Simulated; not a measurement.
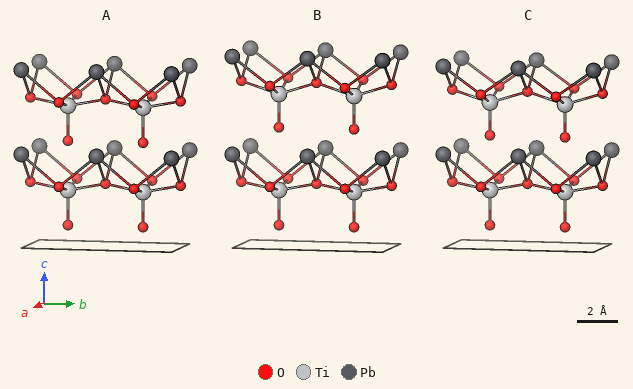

3 geometries from one constrained relaxation of a slab of composition TiPbO3 (cut from the P4mm phase), in shuffled order. The picture is a ball-and-stick view of the 1 × 2 repeat of the cell, outlined in the plane, without the vacuum, seen slightly off an axis.

Case: clean slab, lower half held. The slab is the (0 0 1) face of TiPbO3. 5 atoms are held fixed.

Theory: DFT PBEsol, scalar-relativistic, plane waves, PAW. (plane-wave cutoff 420 eV; k-point mesh 7 × 7 × 1; occupations gaussian; smearing width 0.05 eV; no spin polarisation; dipole correction; atoms relaxed in a fixed cell; force threshold 0.03 eV/Å; at most 70 steps)

Question: Order the frames from highest to lowest energy.

Answer: A, C, B. They are steps 0, 2, 7, at +0.607 eV per cell of the calculation, +0.148 eV per cell of the calculation relative to the last. After 6 accepted moves (7 points after the start) the energy has fallen by 0.607 eV per cell of the calculation. Largest force component left free by the constraints: 3.1 eV/Å at the start, 0.0096 eV/Å at the end. 1 step only repeated the SCF at the same geometry. The largest moves, 0.83 Å, are those of O atoms. By element the largest moves are O 0.83 Å, Pb 0.68 Å, Ti 0.58 Å. The cell stays as it was. Near-neighbour distances that change, for instance: O–Pb 2.497 → 2.403 Å, O–Ti 1.763 → 1.671 Å, O–Ti 1.967 → 2.027 Å. Among the angles between lasting bonds that change: Ti–O–Ti 158.2° → 144.6°, O–Ti–O 158.2° → 144.6°, O–Ti–O 100.9° → 107.7°.

A run of the PBEsol relaxation behind this (10 atoms in its input) took 65 s (wall time) on 2 threads of Intel Xeon 6975P-C (Granite Rapids), with a peak memory of 0.73 GiB. The command was `dft run input.yaml --threads 2 --pin off --max-ram 5120MiB --backend cpu --events-out ev --progress --plain --runs-dir out`. The host was shared, so the time is rough. The program was a development build.
